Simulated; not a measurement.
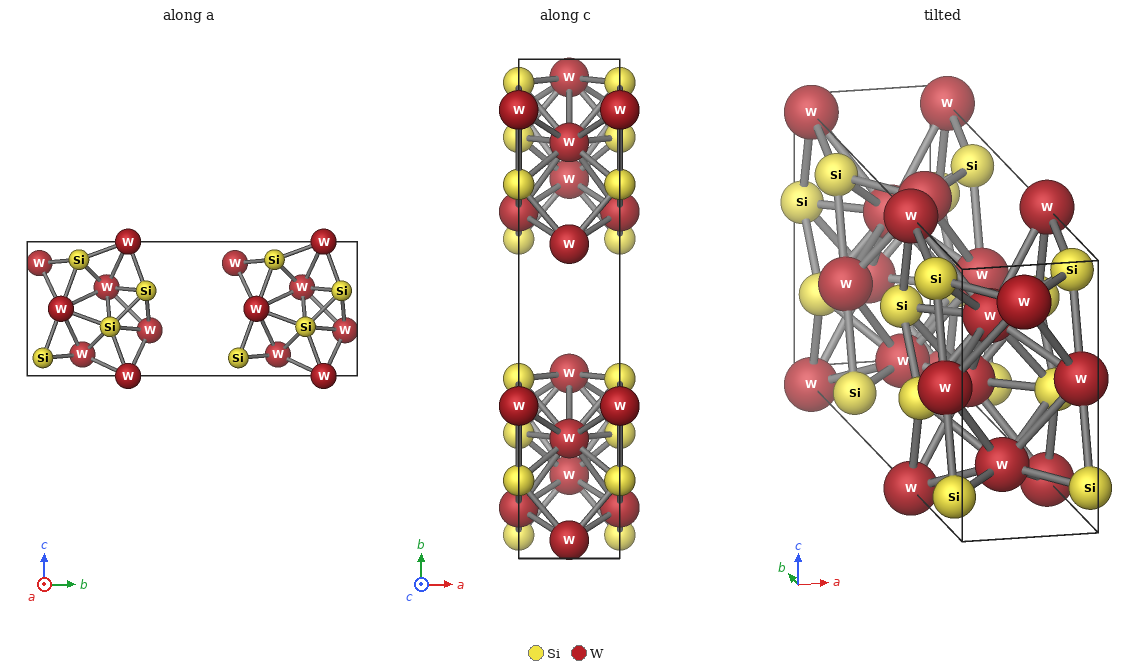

The crystal in a ball-and-stick representation, seen along the a axis, along the c axis and slightly off an axis. The wireframe shows the conventional unit cell.

- It has the composition Si2W3.
- Its lattice is primitive orthorhombic, its space group Pmc2_1 (No. 26).
- Counting shared atoms by their share gives 8 Si, 12 W, or 20 atoms.
- With all contacts inside bonding distance counted, the coordination numbers are Si 6 to 9 (mean 8.2) and W 7 to 12 (mean 10.2). Some metal-metal contacts may not be counted.

The initial geometry was a structure listed in the Materials Project. The crystal was then opened or pressed together across a cut. It was run through an electronic-structure code as a DFT input.

At this level of theory the run's own cell isn't at rest (stretched, at -5 GPa and forces up to 2.5 eV/Å), so its distances can differ from those at equilibrium, the more so the softer the solid.

The PBEsol single point behind this (20 atoms in its input) took 85 s of wall time on 2 threads of Intel Xeon Platinum 8375C (Ice Lake), with a peak memory of 1.8 GiB. The host was shared with other jobs. The program was a development build.
